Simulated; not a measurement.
Consider TiNi.

Space group Pmma; the calculation finds a residual pressure of about 4 GPa at this fixed cell; computed without spin polarisation. The cell comes from a database of computed structures, not from a measurement.

Input

```
crystal:
  lattice:
    - [4.08604235, 0.0, 0.0]
    - [0.0, 2.85620424, 0.0]
    - [0.0, 0.0, 4.58675763]
  atoms:
    - { symbol: Ti, position: [0.25, 0.5, 0.72559194] }
    - { symbol: Ti, position: [0.75, 0.5, 0.27440806] }
    - { symbol: Ni, position: [0.25, 0.0, 0.17902559] }
    - { symbol: Ni, position: [0.75, 0.0, 0.82097441] }
basis:
  ecutwfc: 500
  fft_grid_basis: typed
kpoints:
  mp_grid: { grid: [8, 12, 8] }
hamiltonian:
  xc: pbe
scf:
  occupations: { method: gaussian, width: 0.05 }
output:
  forces: true
  stress: true
  eigenvalues: true
  bader: true
  write_density: true
  volumetric_format: npy
  elf: true
```

Launched as:

```sh
dft run input.yaml --threads 1 --pin off --max-ram 2560MiB --backend cpu --events-out ev --progress --plain --runs-dir out
```

The picture shows the conventional cell (a = 4.09 Å, b = 2.86 Å, c = 4.59 Å, α = 90.00°, β = 90.00°, γ = 90.00°).

Computed with DFT PBE, scalar-relativistic, plane waves, PAW.

Q: How does the converged density differ from a superposition of free atoms?

A: Ni–Ti (2.52 Å): Δρ is +0.03 e/Å³ at the midpoint. Ni–Ni (2.62 Å): Δρ is +0.02 e/Å³ at the midpoint. Ti–Ti (2.86 Å): Δρ is −0.015 e/Å³ at the midpoint. Over the whole cell, outside the masked cores, the largest gain, 0.05 e/Å³, lies 1.1 Å from a nickel nucleus and 1.6 Å from a titanium one, and the largest loss lies at the edge of the masked core of Ti. In all about 0.15 e an atom is rearranged against the free atoms. Bader charges: Ti +1.18 and Ni −1.18 e. Among metals such charges hang on how the charge between the atoms is shared out.

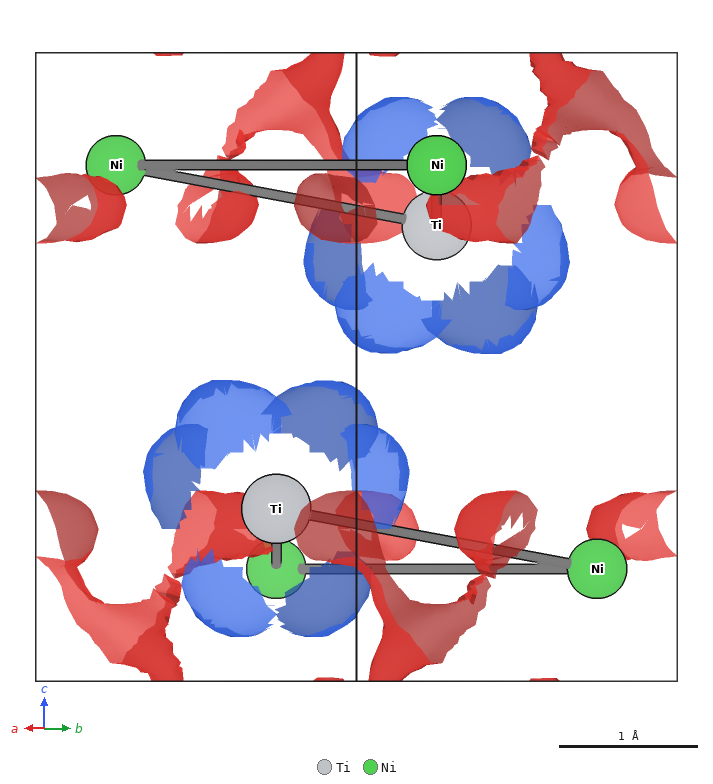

Computed deformation density: red surfaces at +0.04 and blue ones at −0.04 e/Å³, in the conventional cell seen along [110] (the regions close to the nuclei are left out).

Cores are masked to 1.0 Å (Ti) and 0.8 Å (Ni).

In a PAW calculation such maps are meaningful between the atoms, not at the nuclei.

Cost: the run behind this (4 atoms in its input) needed 53 s on one thread of Arm Neoverse V2, with a peak memory of 0.55 GiB. The host was shared with other jobs. The program was a development build.
